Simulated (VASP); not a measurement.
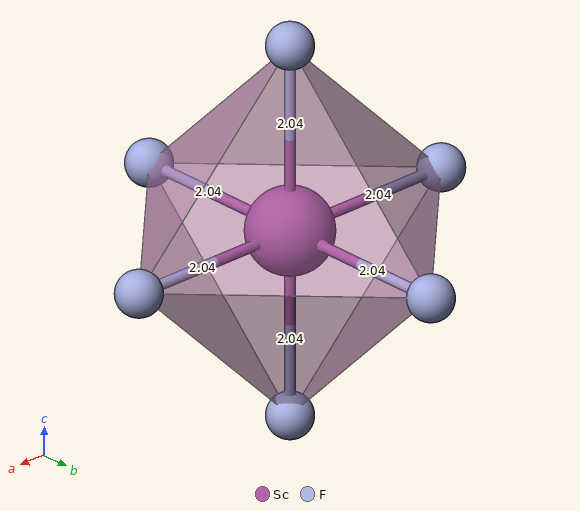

Coordination of Sc in ScF₃ (Pm-3m); bond lengths in Å. The shape measure S (0 to 100) is the computed least-squares distance from an ideal polyhedron; S = 0 means ideal. Origin: the end point of a relaxation with VASP Kohn-Sham DFT of a periodic cell, BEEF-vdW, VASP PAW PBE potentials, recommended in VASP 6.6.1.

> What geometry does the central atom have?

ScF6: an essentially ideal octahedron (coordination number 6, S = 0.00; next best trigonal prism, S = 16.7).

> Does the central atom sit at the centroid of its ligands?

Yes, to within 0.01 Å; the site symmetry is m-3m.

The BEEF-vdW cell relaxation behind this (4 atoms in its input) took 2.7 min of wall time on one MPI rank of Intel Xeon Platinum 8488C (Sapphire Rapids). Command: `mpirun -np 1 vasp_std > vasp.out`. The host was shared with other jobs.
